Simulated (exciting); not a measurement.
# Rh: 7 runs along one coordinate

System: Rh (1 atom in the cell).
Method: Kohn-Sham DFT of a periodic cell, PBE, all-electron LAPW+lo, shipped species files, no spin polarisation (exciting sodium).

The 7 runs differ only in the geometry, by an even scaling of the cell at fixed fractional positions. The structure derives from an entry of the Crystallography Open Database.

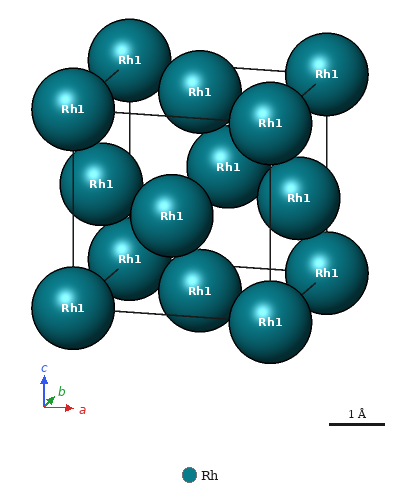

Figure 1. The structure of run 4 (spheres-only view of the cell 4 times as large as that of the calculation, set on its symmetry axes, seen slightly off an axis; atoms are numbered from 1 in the order of the input).

**Input of run 4**
```
<input>
  <title>Rh</title>
  <structure speciespath="./" tshift="false">
    <crystal scale="1">
      <basevect>0.000000000000 3.586416725621 3.586416725621</basevect>
      <basevect>3.586416725621 0.000000000000 3.586416725621</basevect>
      <basevect>3.586416725621 3.586416725621 0.000000000000</basevect>
    </crystal>
    <species speciesfile="Rh.xml" rmt="2.3">
      <atom coord="0.000000000000 0.000000000000 0.000000000000"/>
    </species>
  </structure>
  <groundstate do="fromscratch" ngridk="12 12 12" rgkmax="9" gmaxvr="14" lmaxapw="10" lmaxmat="10" lmaxvr="8" xctype="GGA_PBE" stype="Fermi Dirac" swidth="0.00183747" nempty="12" ValenceRelativity="iora*" epsengy="1e-05" epspot="1e-05" maxscl="60" tforce="true" outputlevel="normal"/>
</input>
```

Command:
```bash
OMP_NUM_THREADS=1 exciting_smp
```

Run 3 has the same physical settings and fractional positions; its lattice vectors (Å) are:
```
   0.000000    1.885112    1.885112
   1.885112    0.000000    1.885112
   1.885112    1.885112    0.000000
```

**Results, with one run withheld**

```csv
run,volume per atom (Å³),"free energy per atom, from the lowest run given (meV)"
1,12.851,99.22
2,13.125,56.04
3,13.398,?
4,13.671,7.99
5,13.945,0.00
6,14.218,0.29
7,14.492,9.17
```

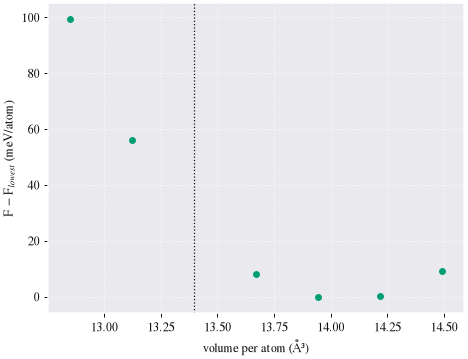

Figure 2. Free energy per atom of the runs given; the dotted line marks run 3.

What should run 3 give?

A cubic polynomial in V^(−2/3) (the Birch–Murnaghan form), fitted to the 6 runs given, misses them by at most 0.24 meV per atom. With x = V^(−2/3) − 0.17469 Å⁻², it reads F = 6.8434 + 5211.1 x + 8.8849e+05 x² + 4.2499e+06 x³ (meV per atom). At run 3 it gives 26.29 meV per atom, and the run itself gives 26.33. The fit has its minimum at 14.056 Å³ per atom, where V d²F/dV² gives 254 GPa: the bulk modulus at this level, since symmetry fixes the shape and the positions.

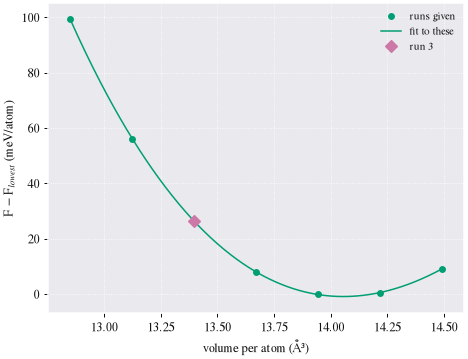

Figure 3. The fit and the withheld run.

**Some lines of the output (run 3)**
```
[...]
 DOS at Fermi energy (states/Ha/cell)       :        24.67379411
 Absolute change in total energy   (target) :  0.686795E-05  ( 0.100000E-04)
 Total energy                               :     -4785.26857418
 Fermi energy                               :         0.47114720
 DOS at Fermi energy (states/Ha/cell)       :        24.67376439
 Absolute change in total energy   (target) :  0.114014E-04  ( 0.100000E-04)
 Total energy                               :     -4785.26857521
 DOS at Fermi energy (states/Ha/cell)       :        24.67376717
 Absolute change in total energy   (target) :  0.102945E-05  ( 0.100000E-04)
 Total energy                               :     -4785.26857527
 DOS at Fermi energy (states/Ha/cell)       :        24.67376726
 Absolute change in total energy   (target) :  0.672735E-07  ( 0.100000E-04)
 Total energy                               :     -4785.26857526
 DOS at Fermi energy (states/Ha/cell)       :        24.67376724
```

Wall-clock times: PBE equation of state (6 runs), 20 to 23 s each; PBE single point, 24 s. They ran on one thread of Arm Neoverse V1. The times give a sense of scale, and aren't a controlled comparison. The hosts were shared with other jobs, which can slow a run.
